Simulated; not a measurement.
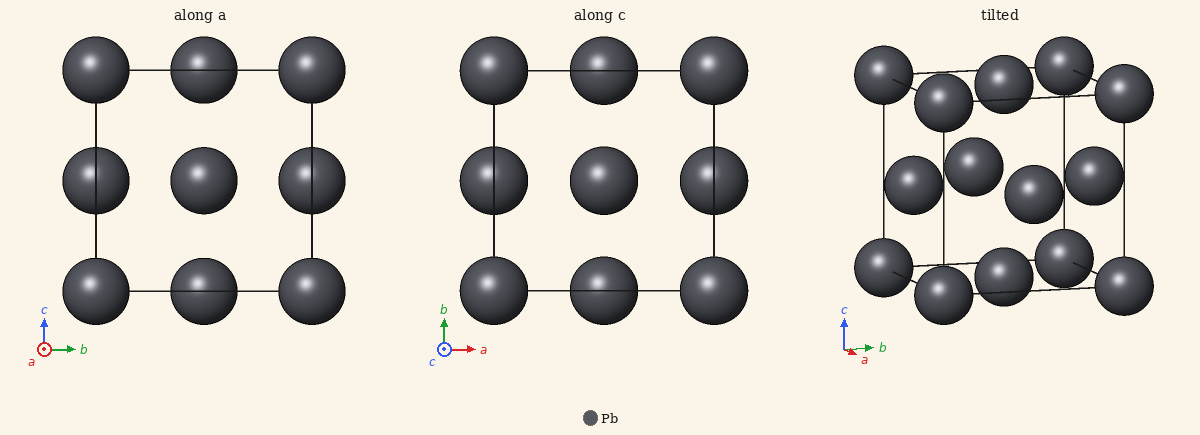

The image is a spheres-only drawing of a crystal, viewed along the a axis, along the c axis and slightly off an axis. The lines enclose the drawn cell (a repeat of the simulation cell); boundary atoms appear with their images.

Size of the cell: a = 5.06 Å, b = 5.06 Å, c = 5.19 Å, α = 90.00°, β = 90.00°, γ = 90.00°.

### How many atoms count towards one cell?

4 (lead), counting shared atoms by their share.

### Name the symmetric structure of which this is a distorted version.

Strictly the space group is I4/mmm (No. 139, within 0.01 Å). It is a distorted form of a face-centred cubic structure, space group Fm-3m (No. 225) within 0.25 Å: face-centred cubic (Cu type).

The structure comes from a measured structure from the Crystallography Open Database. The cell was then strained or its atoms displaced on purpose. An electronic-structure calculation with the program was run on it.

The PBEsol single point behind this needed 8.8 s on one thread of Arm Neoverse V1, with a peak memory of 0.39 GiB. The host was shared, so the time is rough. The program was a development build.
